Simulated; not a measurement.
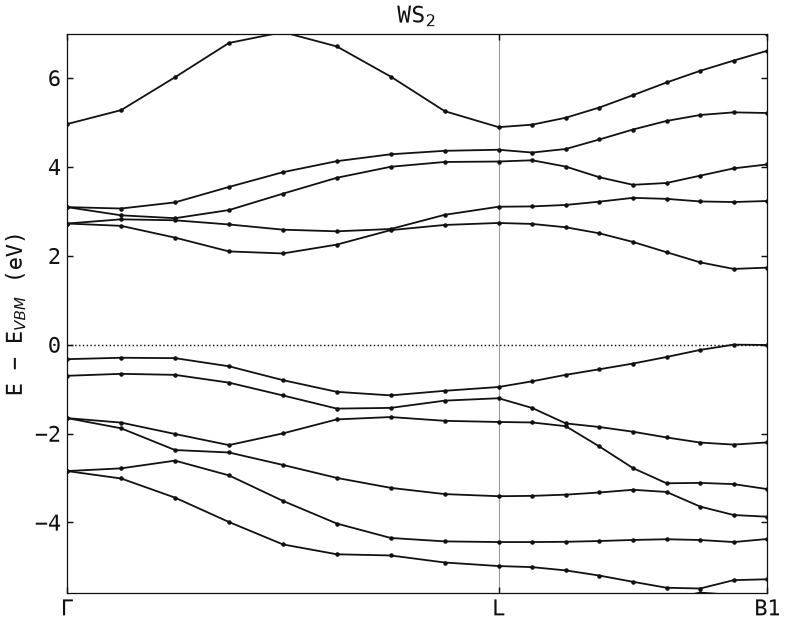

Band structure of WS₂, space group R3m, 3 atoms in the primitive cell, strain xy of 0.02 (a = 3.221 Å, c = 18.490 Å (hexagonal axes)). PBEsol, all-electron LAPW, no spin polarisation, no spin-orbit coupling, 10×10×10 k mesh. Energies are counted from the top of the valence band.

The bands leave a gap. The gap along this path is 1.70 eV and direct: both edges lie between L and B1. Points of the k mesh that the path doesn't sample narrow it to 0.94 eV. At B1 the lowest conduction band lies only 0.03 eV higher. At B1 the top valence band lies only 0.01 eV lower. The top valence band spans 1.1 eV and the lowest conduction band 1.0 eV. The direct gaps are 1.74 eV at B1, 3.69 eV at L and 3.05 eV at Γ.

Spin-orbit coupling is left out, which matters for W. LDA, GGA and most meta-GGA functionals understate gaps. The cell is at −6 GPa in this functional. Most measured crystals of this composition in the Crystallography Open Database have another space group (No. 194). In reduced coordinates of the cell that was run, L is (0.5, 0, 0) and B1 is (0.5, 0.182, −0.182).

Time and hardware: the PBEsol band structure behind this (3 atoms in its input) needed 51 s of wall time on 2 threads of Arm Neoverse V2, with a peak memory of 0.57 GiB. The host was shared, so the time is rough. The program was a development build.
